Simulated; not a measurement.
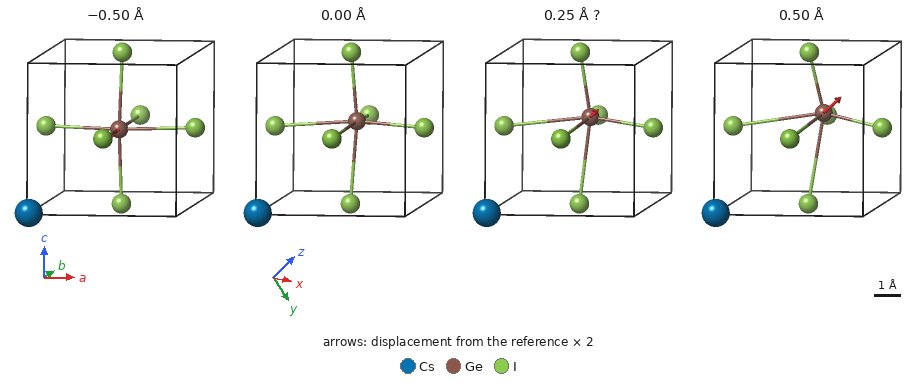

Solid CsGeI3 (R3m): the whole Ge sublattice is shifted rigidly, along Cartesian [0 0 1], all else fixed. Style: ball-and-stick. Shown: the cell of the calculation, slightly off an axis. Red arrows: displacements from the reference.

The calculation used an electronic-structure code, DFT LDA, scalar-relativistic, plane waves, PAW. Set-up: plane-wave cutoff 420 eV; k-point mesh 6 × 6 × 6; occupations gaussian; smearing width 0.05 eV; no spin polarisation. Energies (free energies at the smearing named) are counted from the cell as listed in its source, which wasn't relaxed.

```
displacement (Å)  ΔE (meV/cell)
         −0.5000             71
         −0.3750             76
         −0.2500             52
         −0.1250             16
          0.0000              0
          0.1250             34
          0.2500              ?
          0.3750            338
          0.4375            471
          0.5000            628
```

Q: Estimate the missing energy from the other rows, and compare with the calculation.

A: A straight line between the two neighbours gives 186 meV/cell. A cubic through the four nearest rows (0.0000, 0.1250, 0.3750, 0.4375) gives, with Lagrange weights, (−0.1429)(0) + (0.6000)(34) + (1.0000)(338) + (−0.4571)(471) = 143 meV/cell. The calculation gives 142 meV/cell, so the cubic is 1 meV/cell too high and the straight line 44 meV/cell too high, as the curve bends upwards here.

The whole profile:

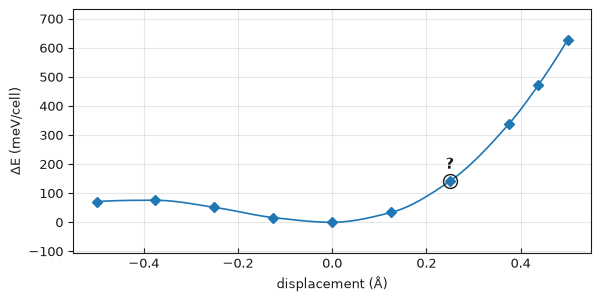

Cost: 10 of the runs behind this (LDA single point; inputs of 5 atoms) took 24 to 46 s of wall time each (median 26 s), on one thread of Arm Neoverse V1 or Arm Neoverse V2. Launch command: `dft run input.yaml --threads 1 --pin off --max-ram 2560MiB --backend cpu --events-out ev --progress --plain --runs-dir out`. The hosts were shared, so the times are rough. The program was a development build.
